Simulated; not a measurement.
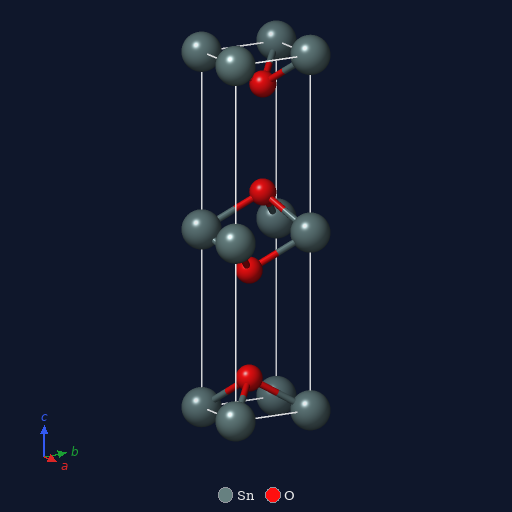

System: SnO₂, space group P6_3/mmc (No. 194). The picture shows the cell.

Starting cell:
```yaml
crystal:
  lattice:
    - [3.21157, 0.00000, 0.00000]
    - [-1.60579, 2.78130, 0.00000]
    - [0.00000, 0.00000, 10.34276]
  atoms:
    - { symbol: Sn, position: [0.00000, 0.00000, 0.50000] }
    - { symbol: Sn, position: [0.00000, 0.00000, 0.00000] }
    - { symbol: O, position: [0.66667, 0.33333, 0.40187] }
    - { symbol: O, position: [0.66667, 0.33333, 0.09813] }
    - { symbol: O, position: [0.33333, 0.66667, 0.59813] }
    - { symbol: O, position: [0.33333, 0.66667, 0.90187] }
```

Method: one atom of a crystal moved along a line, all else fixed, by plane-wave density functional theory with PAW datasets, free energies less that of the undisturbed cell, pressure positive in compression; scalar-relativistic. Level: PBE with D3(BJ), no spin polarisation.

```tsv
setting	value
wave cutoff	420 eV
k mesh	12×12×4
occupations	Gaussian
smearing width	0.05 eV
k shift	(0, 0, 0) (mesh steps)
start	relaxed
moved atom	3
direction	(0.7071, 0.7071, 0) (Cartesian unit vector)
```

Predict the energy change, force along the direction (sum over moved atoms) and pressure against displacement. The displacement takes the values −0.2000, −0.0667, 0.0000, 0.1333 Å.

The energy rises on both sides of the starting structure, which is therefore the lowest of these points. The energy change is 0.2061 eV/cell at displacement −0.2000 Å and 0.0742 eV/cell at 0.1333 Å; the lowest computed point is at displacement 0.0000 Å (0.0000 eV/cell), and no other minimum shows. The force along the direction (sum over moved atoms) falls from 2.23 eV/Å at displacement −0.2000 Å to −1.08 eV/Å at 0.1333 Å, and changes sign near 0.00 Å. The pressure goes from 1.146 GPa at displacement −0.2000 Å to 0.397 GPa at 0.1333 Å, not monotonically, with a low of −0.015 GPa at 0.0000 Å.

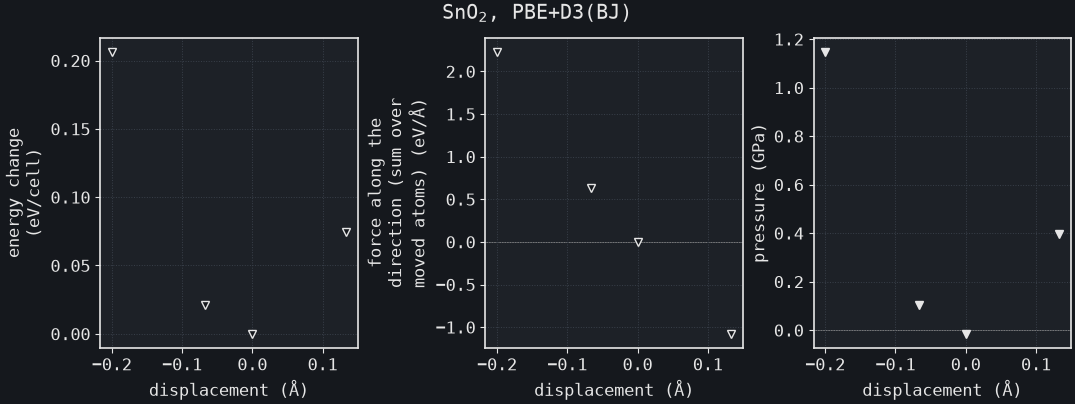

Cost: 4 of the runs behind this (PBE+D3(BJ) single point; inputs of 6 atoms) took 11 s to 1.7 min of wall time each, on one thread of Arm Neoverse V1. Launch command: `dft run input.yaml --threads 1 --pin off --max-ram 2560MiB --backend cpu --events-out ev --progress --plain --runs-dir out`. The hosts were shared, and the program was a development build.
